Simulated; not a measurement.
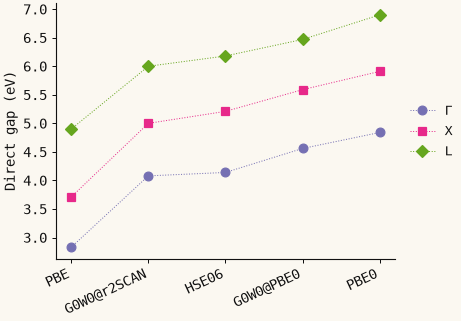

Direct gap at each named k point, by several methods on one cell of rocksalt GaN, space group Fm-3m (No. 225), 2 atoms in the primitive cell, relaxed with r2SCAN; cubic a = 4.217 Å. All runs are without spin-orbit coupling and carry no moments. The cell is at 8 GPa in PBE. The smallest gap is indirect or lies off these points.

**How do the methods rank at Γ?**

From low to high: PBE 2.83, G0W0@r2SCAN 4.08, HSE06 4.14, G0W0@PBE0 4.56, PBE0 4.84 eV. Too close to rank are G0W0@r2SCAN against HSE06 (different meshes and cutoffs).

```csv
method,program,Γ (eV),X (eV),L (eV)
PBE,unnamed code,2.83,3.71,4.90
G0W0@r2SCAN,unnamed code,4.08,5.00,6.00
HSE06,unnamed code,4.14,5.21,6.18
G0W0@PBE0,unnamed code,4.56,5.59,6.47
PBE0,unnamed code,4.84,5.91,6.90
```

Settings. PBE: built-in PAW set, 10×10×10 k mesh, 420 eV cutoff, Fermi-Dirac smearing of 0.02 eV. G0W0@r2SCAN: r2SCAN, built-in PAW set, 6×6×6 k mesh, 500 eV cutoff, fixed occupations, G0W0 with empty bands 102, screening cutoff 180 eV and frequency treatment contour deformation. HSE06: built-in PAW set, 8×8×8 k mesh, 420 eV cutoff, fixed occupations. G0W0@PBE0: PBE0, built-in PAW set, 6×6×6 k mesh, 420 eV cutoff, fixed occupations, G0W0 with empty bands 102, screening cutoff 180 eV and frequency treatment contour deformation. PBE0: built-in PAW set, 8×8×8 k mesh, 420 eV cutoff, fixed occupations.

These are five of the 12 methods that were run on this cell. The usual form of GaN is wurtzite. G0W0@r2SCAN, HSE06, G0W0@PBE0 and PBE0: the PAW data sets were made with another functional. G0W0@r2SCAN and G0W0@PBE0: the filled d shell of Ga makes GW gaps converge slowly, so they lie under their value at the basis limit. HSE06 and PBE0: the k mesh is thin for exact exchange. LDA, GGA and most meta-GGA functionals understate gaps. G0W0@r2SCAN: the k mesh is coarse, so the values aren't converged. G0W0@PBE0: the k mesh is coarse, so the values aren't converged, least of all with exact exchange. Over all k points computed the smallest gap is 0.63 eV in PBE, 1.70 eV in G0W0@r2SCAN, 1.90 eV in HSE06, 2.20 eV in G0W0@PBE0 and 2.59 eV in PBE0. The GW values are at finite bands, cutoffs and mesh, short of the basis limit.

Time and hardware: 5 timed runs behind this (inputs of 2 atoms) took 0.5 to 59 s of wall time each (median 50 s), on 2 to 4 threads of AMD EPYC 7R13 (Zen 3) or Arm Neoverse V1, plus one NVIDIA H100 GPU for 2 of the runs. Among them: PBE single point, 0.5 s on 4 threads; HSE06 single point, 25 s on 4 threads; PBE0 single point, 50 s on 2 threads. Each time covers all that its run computed. The hosts were shared with other jobs. The program was a development build.
